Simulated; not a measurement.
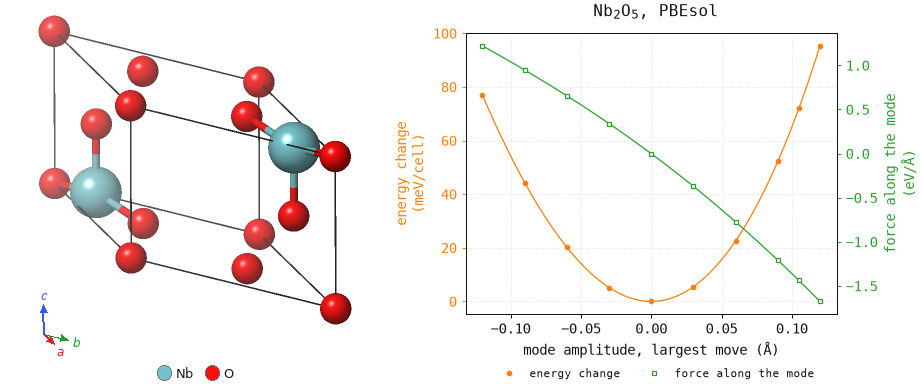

The figure shows the energy change and force along the mode against mode amplitude for Nb₂O₅, space group C2/m (No. 12). The cell is drawn beside the plot.

Starting cell:
```
CELL_PARAMETERS angstrom
6.43409 -1.91020 0.01018
6.43409 1.91020 0.01018
-0.05191 0.00000 3.95799
ATOMIC_POSITIONS crystal
Nb 0.85338 0.85338 0.93762
Nb 0.14662 0.14662 0.06238
O 0.85114 0.85114 0.48675
O 0.14886 0.14886 0.51325
O 0.00000 0.00000 0.00000
O 0.68485 0.68485 0.00376
O 0.31515 0.31515 0.99624
```

Displacement pattern for amplitude 1 (x, y, z for each atom, in the order of the cell):
```
atom      x     y      z
 Nb1   0.03  0.00  -1.00
 Nb2  -0.03  0.00   1.00
  O3   0.22  0.00  -0.85
  O4  -0.22  0.00   0.85
  O5   0.00  0.00   0.00
  O6   0.13  0.00   0.74
  O7  -0.13  0.00  -0.74
```

How it was computed, with an electronic-structure code: a normal mode of the cell frozen into a crystal at growing amplitude, by plane-wave density functional theory with PAW datasets, free energies less that of the undisturbed cell; scalar-relativistic. Level: PBEsol, no spin polarisation.

- wave cutoff: 420 eV
- k mesh: 8×8×8
- occupations: Gaussian
- smearing width: 0.05 eV
- k shift: (0, 0, 0) (mesh steps)
- start: relaxed

> Does the undistorted structure sit at the bottom of the curve?

Yes: the energy rises on both sides of the starting structure, which is therefore a minimum along this path.

> What does the force along the mode do across the range?

It falls from 1.22 eV/Å at mode amplitude −0.120 Å to −1.68 eV/Å at 0.120 Å, and changes sign near 0.000 Å.

> What does the calculation give for the harmonic force constant k (E = k x²/2 near the start)?

11.8 eV/Å².

> What does the calculation give for the phonon wavenumber?

119 cm⁻¹.

Cost: 10 of the runs behind this (PBEsol single point; inputs of 7 atoms) took 14 to 23 s of wall time each (median 18 s), on 2 threads of Intel Xeon at 2.7 GHz. Launch command: `dft run input.yaml --threads 2 --pin off --max-ram 5120MiB --backend cpu --events-out ev --progress --plain --runs-dir out`. The hosts were shared, so the times are rough. The program was a development build.
